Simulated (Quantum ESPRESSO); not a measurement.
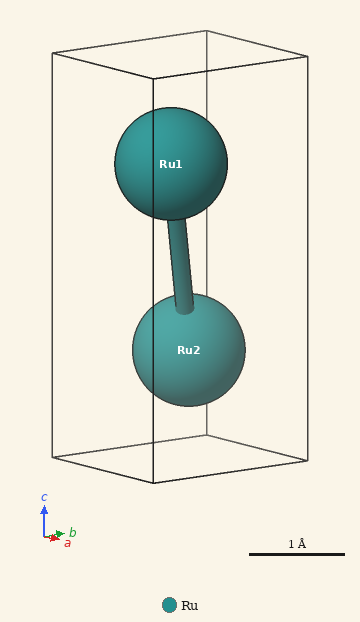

**Figure 1.** The structure as given in the input (ball-and-stick view of the cell of the calculation, seen slightly off an axis; atoms are numbered from 1 in the order of the input). An atom can appear more than once, as a periodic image.

# Band-structure run, with input and output: Ru (part 1 of 2)

System: Ru (2 atoms in the cell).
Method: Kohn-Sham DFT of a periodic cell, PBEsol, PseudoDojo 0.4.1 SR PBEsol standard, no spin polarisation (Quantum ESPRESSO 7.5).

The structure derives from an entry of the Crystallography Open Database.

**The program's output**
```
This program is part of the open-source Quantum ESPRESSO suite
     for quantum simulation of materials; please cite
         "P. Giannozzi et al., J. Phys.:Condens. Matter 21 395502 (2009);
         "P. Giannozzi et al., J. Phys.:Condens. Matter 29 465901 (2017);
         "P. Giannozzi et al., J. Chem. Phys. 152 154105 (2020);
          URL
     in publications or presentations arising from this work. More details at

     Message from routine setup:
     using ibrav=0 with symmetry is DISCOURAGED, use correct ibrav instead

     K-points division:     npool     =       2
     Subspace diagonalization in iterative solution of the eigenvalue problem:
     a serial algorithm will be used

     G-vector sticks info
     --------------------
     sticks:   dense  smooth     PW     G-vecs:    dense   smooth      PW
     Sum         595     595    187                18953    18953    3091

     Using Slab Decomposition

     bravais-lattice index     =            0
     lattice parameter (alat)  =       8.0000  a.u.
     unit-cell volume          =     183.2125 (a.u.)^3
     number of atoms/cell      =            2
     number of atomic types    =            1
     number of electrons       =        32.00
     number of Kohn-Sham states=           24
     kinetic-energy cutoff     =      84.0000  Ry
     charge density cutoff     =     336.0000  Ry
     scf convergence threshold =      4.0E-10
     mixing beta               =       0.5000
     number of iterations used =            8  plain     mixing
     Exchange-correlation= PBESOL
                           (   1   4  10   8   0   0   0)

     celldm(1)=   8.000000  celldm(2)=   0.000000  celldm(3)=   0.000000
     celldm(4)=   0.000000  celldm(5)=   0.000000  celldm(6)=   0.000000

     crystal axes: (cart. coord. in units of alat)
               a(1) = (   0.639153   0.000000   0.000000 )
               a(2) = (  -0.319576   0.553522   0.000000 )
               a(3) = (   0.000000   0.000000   1.011452 )

     reciprocal axes: (cart. coord. in units 2 pi/alat)
               b(1) = (  1.564572  0.903306 -0.000000 )
               b(2) = (  0.000000  1.806612  0.000000 )
               b(3) = (  0.000000 -0.000000  0.988677 )

     PseudoPot. # 1 for Ru read from file:
     Ru.upf
     Pseudo is Norm-conserving + core correction, Zval = 16.0
     Generated using ONCVPSP code by D. R. Hamann
     Using radial grid of 1584 points,  6 beta functions with:
                l(1) =   0
                l(2) =   0
                l(3) =   1
                l(4) =   1
                l(5) =   2
                l(6) =   2

     atomic species   valence    mass     pseudopotential
     Ru               16.00   101.07000     Ru( 1.00)

     24 Sym. Ops., with inversion, found (12 have fractional translation)

   Cartesian axes

     site n.     atom                  positions (alat units)
         1        Ru     tau(   1) = (   0.3195763   0.1845075   0.7585892  )
         2        Ru     tau(   2) = (  -0.0000000   0.3690149   0.2528631  )

     number of k points=    64  Fermi-Dirac smearing, width (Ry)=  0.0037
                       cart. coord. in units 2pi/alat
        k(    1) = (   0.0000000   0.0000000   0.0000000), wk =   0.0027548
        k(    2) = (   0.0000000   0.0000000   0.1647796), wk =   0.0055096
        k(    3) = (   0.0000000   0.0000000   0.3295591), wk =   0.0055096
        k(    4) = (   0.0000000   0.0000000  -0.4943387), wk =   0.0027548
        k(    5) = (   0.0000000   0.1642374   0.0000000), wk =   0.0165289
        k(    6) = (   0.0000000   0.1642374   0.1647796), wk =   0.0330579
        k(    7) = (   0.0000000   0.1642374   0.3295591), wk =   0.0330579
        k(    8) = (   0.0000000   0.1642374  -0.4943387), wk =   0.0165289
        k(    9) = (   0.0000000   0.3284748   0.0000000), wk =   0.0165289
        k(   10) = (   0.0000000   0.3284748   0.1647796), wk =   0.0330579
        k(   11) = (   0.0000000   0.3284748   0.3295591), wk =   0.0330579
        k(   12) = (   0.0000000   0.3284748  -0.4943387), wk =   0.0165289
        k(   13) = (   0.0000000   0.4927123   0.0000000), wk =   0.0165289
        k(   14) = (   0.0000000   0.4927123   0.1647796), wk =   0.0330579
        k(   15) = (   0.0000000   0.4927123   0.3295591), wk =   0.0330579
        k(   16) = (   0.0000000   0.4927123  -0.4943387), wk =   0.0165289
        k(   17) = (   0.0000000   0.6569497   0.0000000), wk =   0.0165289
        k(   18) = (   0.0000000   0.6569497   0.1647796), wk =   0.0330579
        k(   19) = (   0.0000000   0.6569497   0.3295591), wk =   0.0330579
        k(   20) = (   0.0000000   0.6569497  -0.4943387), wk =   0.0165289
        k(   21) = (   0.0000000   0.8211871   0.0000000), wk =   0.0165289
        k(   22) = (   0.0000000   0.8211871   0.1647796), wk =   0.0330579
        k(   23) = (   0.0000000   0.8211871   0.3295591), wk =   0.0330579
        k(   24) = (   0.0000000   0.8211871  -0.4943387), wk =   0.0165289
        k(   25) = (   0.1422338   0.2463561   0.0000000), wk =   0.0165289
        k(   26) = (   0.1422338   0.2463561   0.1647796), wk =   0.0330579
        k(   27) = (   0.1422338   0.2463561   0.3295591), wk =   0.0330579
        k(   28) = (   0.1422338   0.2463561  -0.4943387), wk =   0.0165289
        k(   29) = (   0.1422338   0.4105935   0.0000000), wk =   0.0330579
        k(   30) = (   0.1422338   0.4105935   0.1647796), wk =   0.0661157
        k(   31) = (   0.1422338   0.4105935   0.3295591), wk =   0.0661157
        k(   32) = (   0.1422338   0.4105935  -0.4943387), wk =   0.0330579
        k(   33) = (   0.1422338   0.5748310   0.0000000), wk =   0.0330579
        k(   34) = (   0.1422338   0.5748310   0.1647796), wk =   0.0661157
        k(   35) = (   0.1422338   0.5748310   0.3295591), wk =   0.0661157
        k(   36) = (   0.1422338   0.5748310  -0.4943387), wk =   0.0330579
        k(   37) = (   0.1422338   0.7390684   0.0000000), wk =   0.0330579
        k(   38) = (   0.1422338   0.7390684   0.1647796), wk =   0.0661157
        k(   39) = (   0.1422338   0.7390684   0.3295591), wk =   0.0661157
        k(   40) = (   0.1422338   0.7390684  -0.4943387), wk =   0.0330579
        k(   41) = (   0.1422338   0.9033058   0.0000000), wk =   0.0165289
        k(   42) = (   0.1422338   0.9033058   0.1647796), wk =   0.0330579
        k(   43) = (   0.1422338   0.9033058   0.3295591), wk =   0.0330579
        k(   44) = (   0.1422338   0.9033058  -0.4943387), wk =   0.0165289
        k(   45) = (   0.2844676   0.4927123   0.0000000), wk =   0.0165289
        k(   46) = (   0.2844676   0.4927123   0.1647796), wk =   0.0330579
        k(   47) = (   0.2844676   0.4927123   0.3295591), wk =   0.0330579
        k(   48) = (   0.2844676   0.4927123  -0.4943387), wk =   0.0165289
        k(   49) = (   0.2844676   0.6569497   0.0000000), wk =   0.0330579
        k(   50) = (   0.2844676   0.6569497   0.1647796), wk =   0.0661157
        k(   51) = (   0.2844676   0.6569497   0.3295591), wk =   0.0661157
        k(   52) = (   0.2844676   0.6569497  -0.4943387), wk =   0.0330579
        k(   53) = (   0.2844676   0.8211871   0.0000000), wk =   0.0330579
        k(   54) = (   0.2844676   0.8211871   0.1647796), wk =   0.0661157
        k(   55) = (   0.2844676   0.8211871   0.3295591), wk =   0.0661157
        k(   56) = (   0.2844676   0.8211871  -0.4943387), wk =   0.0330579
        k(   57) = (   0.4267013   0.7390684   0.0000000), wk =   0.0165289
        k(   58) = (   0.4267013   0.7390684   0.1647796), wk =   0.0330579
        k(   59) = (   0.4267013   0.7390684   0.3295591), wk =   0.0330579
        k(   60) = (   0.4267013   0.7390684  -0.4943387), wk =   0.0165289
        k(   61) = (   0.4267013   0.9033058   0.0000000), wk =   0.0165289
        k(   62) = (   0.4267013   0.9033058   0.1647796), wk =   0.0330579
        k(   63) = (   0.4267013   0.9033058   0.3295591), wk =   0.0330579
        k(   64) = (   0.4267013   0.9033058  -0.4943387), wk =   0.0165289

     Dense  grid:    18953 G-vectors     FFT dimensions: (  30,  30,  48)

     Initial potential from superposition of free atoms

     starting charge      31.9986, renormalised to      32.0000
     Starting wfcs are   20 randomized atomic wfcs +    4 random wfcs

     Self-consistent Calculation

     iteration #  1     ecut=    84.00 Ry     beta= 0.50
     Davidson diagonalization with overlap
     ethr =  1.00E-02,  avg # of iterations =  4.0

     Threshold (ethr) on eigenvalues was too large:
     Diagonalizing with lowered threshold

     Davidson diagonalization with overlap
     ethr =  9.01E-04,  avg # of iterations =  1.2

     total energy              =    -404.02777690 Ry
     estimated scf accuracy    <       0.29422451 Ry

     iteration #  2     ecut=    84.00 Ry     beta= 0.50
     Davidson diagonalization with overlap
     ethr =  9.19E-04,  avg # of iterations =  2.1

     total energy              =    -404.09370060 Ry
     estimated scf accuracy    <       0.00794821 Ry

     iteration #  3     ecut=    84.00 Ry     beta= 0.50
     Davidson diagonalization with overlap
     ethr =  2.48E-05,  avg # of iterations =  4.0

     total energy              =    -404.09443611 Ry
     estimated scf accuracy    <       0.00109884 Ry

     iteration #  4     ecut=    84.00 Ry     beta= 0.50
     Davidson diagonalization with overlap
     ethr =  3.43E-06,  avg # of iterations =  2.8

     total energy              =    -404.09451874 Ry
     estimated scf accuracy    <       0.00002949 Ry

     iteration #  5     ecut=    84.00 Ry     beta= 0.50
     Davidson diagonalization with overlap
     ethr =  9.22E-08,  avg # of iterations =  2.1

     total energy              =    -404.09452333 Ry
     estimated scf accuracy    <       0.00000145 Ry

     iteration #  6     ecut=    84.00 Ry     beta= 0.50
     Davidson diagonalization with overlap
     ethr =  4.53E-09,  avg # of iterations =  2.0

     total energy              =    -404.09452367 Ry
     estimated scf accuracy    <       0.00000020 Ry

     iteration #  7     ecut=    84.00 Ry     beta= 0.50
     Davidson diagonalization with overlap
     ethr =  6.31E-10,  avg # of iterations =  1.7

     total energy              =    -404.09452368 Ry
     estimated scf accuracy    <       0.00000002 Ry

     iteration #  8     ecut=    84.00 Ry     beta= 0.50
     Davidson diagonalization with overlap
     ethr =  5.59E-11,  avg # of iterations =  2.0

     End of self-consistent calculation

          k = 0.0000 0.0000 0.0000 (  2369 PWs)   bands (ev):

   -49.5162 -49.3103 -20.0314 -19.0892 -19.0892 -18.9178 -18.9178 -18.8772
    15.4911  17.3132  20.9511  20.9511  21.1251  21.6379  21.6379  22.1687
    22.1687  24.7583  24.7583  24.7843  33.8298  38.5949  41.1818  41.8040

          k = 0.0000 0.0000 0.1648 (  2381 PWs)   bands (ev):

   -49.5026 -49.3243 -19.9575 -19.0779 -19.0779 -18.9582 -18.9294 -18.9294
    15.7987  17.4113  20.7991  20.7991  20.9757  21.4627  21.4627  22.5637
    22.5637  23.8308  24.7645  24.7645  35.1068  38.1073  40.9940  42.2382

          k = 0.0000 0.0000 0.3296 (  2406 PWs)   bands (ev):

   -49.4654 -49.3624 -19.7532 -19.1766 -19.0467 -19.0467 -18.9610 -18.9610
    16.6076  17.5964  20.6771  20.6771  20.6825  21.0953  21.0953  22.0495
    23.3458  23.3458  24.6130  24.6130  37.7206  37.7985  39.8245  43.2287

          k = 0.0000 0.0000-0.4943 (  2388 PWs)   bands (ev):

   -49.4141 -49.4141 -19.4684 -19.4684 -19.0039 -19.0039 -19.0039 -19.0039
    17.4313  17.4313  20.7847  20.7847  20.7847  20.7847  20.8129  20.8129
    24.1143  24.1143  24.1143  24.1143  38.1367  38.1367  41.4986  41.4986

          k = 0.0000 0.1642 0.0000 (  2379 PWs)   bands (ev):

   -49.5042 -49.3057 -20.0031 -19.1491 -19.1094 -18.9798 -18.9261 -18.8904
    15.7941  17.5428  20.4880  21.2004  21.4615  21.5738  21.8338  21.8672
    21.9851  23.0992  24.8706  26.8910  33.7831  39.0892  41.5208  42.1932

          k = 0.0000 0.1642 0.1648 (  2385 PWs)   bands (ev):

   -49.4911 -49.3191 -19.9344 -19.1352 -19.0972 -19.0300 -18.9385 -18.9292
    16.0895  17.6527  20.4815  20.9990  21.0663  21.1964  21.6749  22.3897
    22.4549  22.9109  24.8485  26.1820  35.1040  38.6156  41.3378  42.4475

          k = 0.0000 0.1642 0.3296 (  2400 PWs)   bands (ev):

   -49.4551 -49.3559 -19.7447 -19.2156 -19.0957 -19.0639 -18.9852 -18.9723
    16.8742  17.8715  20.4426  20.5870  20.6553  20.8649  21.3031  21.9144
    23.2743  23.4086  24.6347  25.1816  37.6998  38.2863  40.2262  43.1025

          k = 0.0000 0.1642-0.4943 (  2402 PWs)   bands (ev):

   -49.4057 -49.4057 -19.4816 -19.4816 -19.0422 -19.0422 -19.0182 -19.0182
    17.7101  17.7101  20.1843  20.1843  20.9824  20.9824  21.0513  21.0513
    24.0790  24.0790  24.3155  24.3155  38.4973  38.4973  41.6040  41.6040

          k = 0.0000 0.3285 0.0000 (  2383 PWs)   bands (ev):

   -49.4711 -49.2938 -19.9228 -19.3098 -19.1616 -19.1426 -18.9498 -18.9301
    16.6050  18.0385  19.9717  20.6779  21.2078  21.5651  21.9145  22.1953
    22.3328  22.5192  25.0991  29.1865  33.6364  39.4383  41.6902  42.5850

          k = 0.0000 0.3285 0.1648 (  2390 PWs)   bands (ev):

   -49.4594 -49.3059 -19.8722 -19.2872 -19.1940 -19.1476 -18.9642 -18.9555
    16.8409  18.1797  20.0244  20.3817  20.9325  21.3567  21.9802  22.2115
    22.5135  22.8297  25.0145  28.0216  35.1224  39.3304  41.2254  41.6617

          k = 0.0000 0.3285 0.3296 (  2398 PWs)   bands (ev):

   -49.4273 -49.3386 -19.7330 -19.3475 -19.2109 -19.1092 -19.0250 -19.0033
    17.4769  18.5044  19.6902  20.1632  20.4887  21.3040  21.6334  21.8849
    23.2219  23.6570  24.6743  26.2823  37.6347  39.2238  40.7583  41.5735

          k = 0.0000 0.3285-0.4943 (  2406 PWs)   bands (ev):

   -49.3831 -49.3831 -19.5408 -19.5408 -19.1192 -19.1192 -19.0564 -19.0564
    18.2739  18.2739  19.6343  19.6343  20.9664  20.9664  21.5067  21.5067
    24.0311  24.0311  24.8239  24.8239  39.1475  39.1475  41.2249  41.2250

          k = 0.0000 0.4927 0.0000 (  2389 PWs)   bands (ev):

   -49.4253 -49.2807 -19.8038 -19.5202 -19.3481 -19.2268 -18.9956 -18.9833
    17.5246  18.1552  19.4444  20.0488  21.1107  21.1965  21.9305  22.9759
    23.2243  23.4774  25.3020  31.5117  33.4459  37.0107  40.0750  40.1886

          k = 0.0000 0.4927 0.1648 (  2380 PWs)   bands (ev):

   -49.4157 -49.2904 -19.8011 -19.4711 -19.3907 -19.2107 -19.0053 -18.9999
    17.5489  18.3178  19.4915  19.9962  20.8700  21.2316  22.1454  23.0784
    23.3157  23.3630  25.1586  29.6495  35.2716  37.3368  40.1392  40.6627

          k = 0.0000 0.4927 0.3296 (  2390 PWs)   bands (ev):

   -49.3894 -49.3171 -19.7631 -19.5408 -19.3088 -19.1667 -19.0567 -19.0450
    17.7333  18.6226  19.1395  20.0088  20.8690  21.5800  21.9841  22.7071
    23.5893  24.0632  24.7459  27.3490  37.1638  38.5912  39.7459  41.5429

          k = 0.0000 0.4927-0.4943 (  2390 PWs)   bands (ev):

   -49.3533 -49.3533 -19.6697 -19.6697 -19.1652 -19.1652 -19.1061 -19.1061
    18.1764  18.1764  19.5359  19.5359  21.4439  21.4439  22.1066  22.1066
    24.1644  24.1644  25.4290  25.4290  38.6379  38.6379  40.2390  40.2390

          k = 0.0000 0.6569 0.0000 (  2385 PWs)   bands (ev):

   -49.3785 -49.2729 -19.7133 -19.6694 -19.5303 -19.2845 -19.0805 -19.0156
    17.6478  18.1375  18.5481  20.7514  20.8344  21.6177  21.6434  24.1234
    24.5255  24.8319  25.4305  32.9189  33.6654  34.4363  38.0806  38.7833

          k = 0.0000 0.6569 0.1648 (  2386 PWs)   bands (ev):

   -49.3715 -49.2800 -19.8130 -19.6074 -19.4992 -19.2668 -19.0717 -19.0340
    17.5721  17.9421  19.1774  19.9545  20.9564  21.5280  22.6490  24.1917
    24.2365  24.6672  25.2720  30.6277  34.6152  35.7881  38.7118  38.8425

          k = 0.0000 0.6569 0.3296 (  2385 PWs)   bands (ev):

   -49.3522 -49.2994 -19.8570 -19.7188 -19.3229 -19.2183 -19.0881 -19.0838
    17.4695  18.1161  19.0336  19.6537  21.5445  21.8635  23.4291  23.4720
    24.3861  24.6522  24.9742  28.1559  35.3178  37.0938  38.8713  40.3504

          k = 0.0000 0.6569-0.4943 (  2398 PWs)   bands (ev):

   -49.3258 -49.3258 -19.8194 -19.8194 -19.1729 -19.1729 -19.1514 -19.1514
    17.7547  17.7547  19.2593  19.2593  22.4279  22.4279  22.8129  22.8129
    24.6639  24.6639  26.0682  26.0682  36.3657  36.3657  40.2281  40.2281

          k = 0.0000 0.8212 0.0000 (  2361 PWs)   bands (ev):

   -49.3459 -49.2729 -19.8276 -19.6360 -19.5628 -19.3181 -19.1576 -19.0353
    17.4123  18.0832  18.1493  20.5565  21.4894  21.6008  21.9777  24.8946
    25.3021  25.4885  26.9404  30.4234  34.4697  35.2171  36.7406  38.0151

          k = 0.0000 0.8212 0.1648 (  2372 PWs)   bands (ev):

   -49.3410 -49.2778 -19.8855 -19.7012 -19.4613 -19.2995 -19.1321 -19.0546
    17.4252  17.5747  19.0064  20.0043  20.7891  21.9550  23.2778  24.7593
    25.0568  25.3857  26.5451  29.8261  34.0709  35.3575  37.4594  38.2620

          k = 0.0000 0.8212 0.3296 (  2379 PWs)   bands (ev):

   -49.3277 -49.2912 -19.9372 -19.8223 -19.2971 -19.2485 -19.1158 -19.1071
    17.2356  17.7970  18.9535  19.4090  21.4626  22.4550  23.7256  25.0373
    25.0683  25.2905  25.4266  28.4157  34.0207  34.9573  39.1696  39.2326

          k = 0.0000 0.8212-0.4943 (  2378 PWs)   bands (ev):

   -49.3094 -49.3094 -19.9148 -19.9148 -19.1781 -19.1781 -19.1694 -19.1694
    17.4985  17.4985  19.0378  19.0378  22.4973  22.4973  23.8496  23.8496
    25.1765  25.1765  26.7724  26.7724  34.4002  34.4002  40.3013  40.3013

          k = 0.1422 0.2464 0.0000 (  2393 PWs)   bands (ev):

   -49.4817 -49.2974 -19.9488 -19.2464 -19.1762 -19.0653 -18.9514 -18.9169
    16.3592  17.9323  20.0251  21.1237  21.3081  21.5154  21.7243  21.8582
    22.3986  22.5731  25.0054  28.5742  33.6882  39.6788  41.8940  42.0773

          k = 0.1422 0.2464 0.1648 (  2392 PWs)   bands (ev):
```

Time and hardware: the PBEsol band structure behind this (2 atoms in its input) needed 21 s of wall time on 2 MPI ranks of Intel Xeon 6975P-C (Granite Rapids). The host was shared with other jobs, which can slow a run.
